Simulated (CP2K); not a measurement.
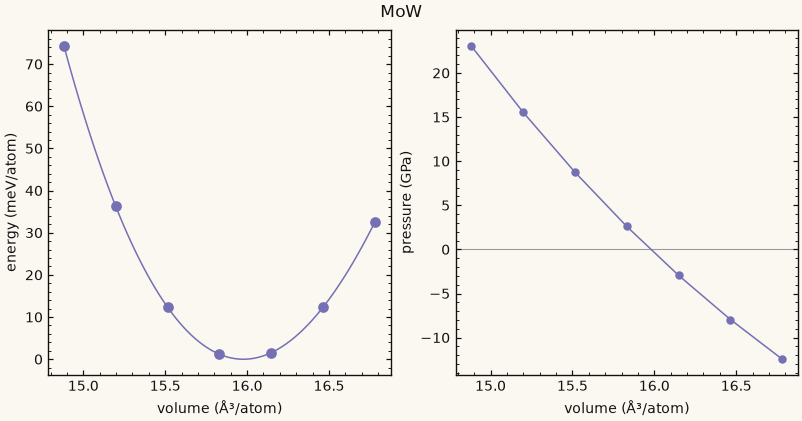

Calculation (CP2K 2026.2): DFT in Gaussian orbitals with a plane-wave density, no spin polarisation; energies at scaled volumes of the given cell, shape and fractions fixed, counted from the fit's minimum, third-order Birch-Murnaghan fit. Level: PBE.

k mesh 10×10×6; occupations Fermi–Dirac; smearing width 0.05 eV; potentials GTH PBE with UZH TZVP basis; density cutoff 6123 eV; program settings ngrids 5, basis sets W TZVP-MOLOPT-PBE-GTH-q14, basis sets Mo TZVP-MOLOPT-PBE-GTH-q14, cutoff ry 450 Ry, rel cutoff ry 60 Ry.

Cell as given: a = 2.736 Å, b = 2.736 Å, c = 4.487 Å, α = 90.00°, β = 90.00°, γ = 109.49°; 2 atoms.

Caption: Energy and pressure against volume for MoW, space group Cmmm (No. 65).

A third-order Birch–Murnaghan fit gives V0 = 15.98 Å³/atom, B0 = 281 GPa and B′ = 4.1. The energy is 74.30 meV/atom at volume 14.88 Å³/atom and 32.66 meV/atom at 16.78 Å³/atom; the lowest computed point is at volume 15.83 Å³/atom (1.17 meV/atom). The pressure falls from 23.08 GPa at volume 14.88 Å³/atom to −12.45 GPa at 16.78 Å³/atom, and changes sign near 15.98 Å³/atom.

Caveats: the atomic fractions, and in a volume scan the shape, are frozen while scaling, which makes layered, chain and framework solids too stiff.

A run of the PBE equation of state behind this (2 atoms in its input) took 17 min on one thread of Arm Neoverse V2. The host was shared with other jobs, which can slow a run.
